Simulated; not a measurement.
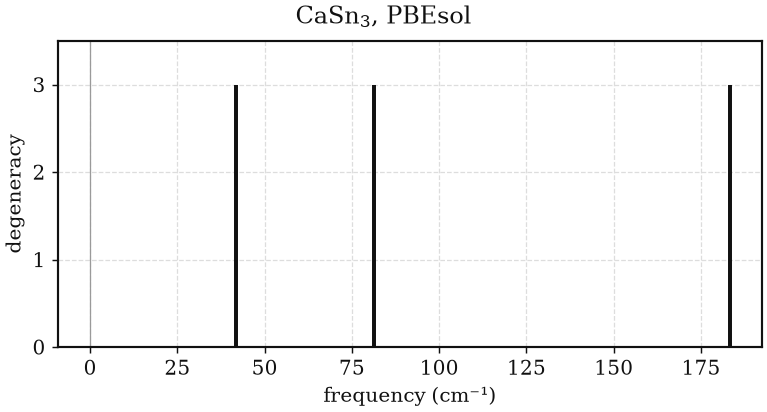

How it was computed, with an electronic-structure code: harmonic phonon frequencies at the zone centre with atoms at rest in the given cell, without the long-range term of polar modes, the three translations left out, imaginary frequencies are negative; plane waves with PAW datasets, Γ-centred k mesh. Level: PBEsol, no spin polarisation.

- wave cutoff: 420 eV
- k mesh: 10×10×10
- occupations: Fermi–Dirac
- smearing width: 0.15 eV
- pressure: 0 GPa
- phonon method: linear response

The given structure:
```
CELL_PARAMETERS angstrom
4.69060 0.00000 0.00000
0.00000 4.69060 0.00000
0.00000 0.00000 4.69060
ATOMIC_POSITIONS crystal
Ca 0.00000 0.00000 0.00000
Sn 0.00000 0.50000 0.50000
Sn 0.50000 0.00000 0.50000
Sn 0.50000 0.50000 0.00000
```

**Figure.** Zone-centre optical phonon frequencies (the three acoustic modes are left out) for CaSn₃, space group Pm-3m (No. 221).

No frequency is imaginary, so the structure is stable to these displacements (zone-boundary modes weren't tested here). The highest mode lies at 183.2 cm⁻¹. The optical modes lie at 41.7 (×3), 81.3 (×3), 183.2 (×3) cm⁻¹.

Keep in mind: metal sensitive to the k mesh.

The PBEsol phonon run behind this took 4 min on one thread of Intel Xeon Platinum 8375C (Ice Lake), with a peak memory of 2.5 GiB. Launch command: `dft run input.yaml --threads 1 --pin off --max-ram 4096MiB --backend cpu --events-out ev --progress --plain --runs-dir out`. The host was shared with other jobs. The program was a development build.
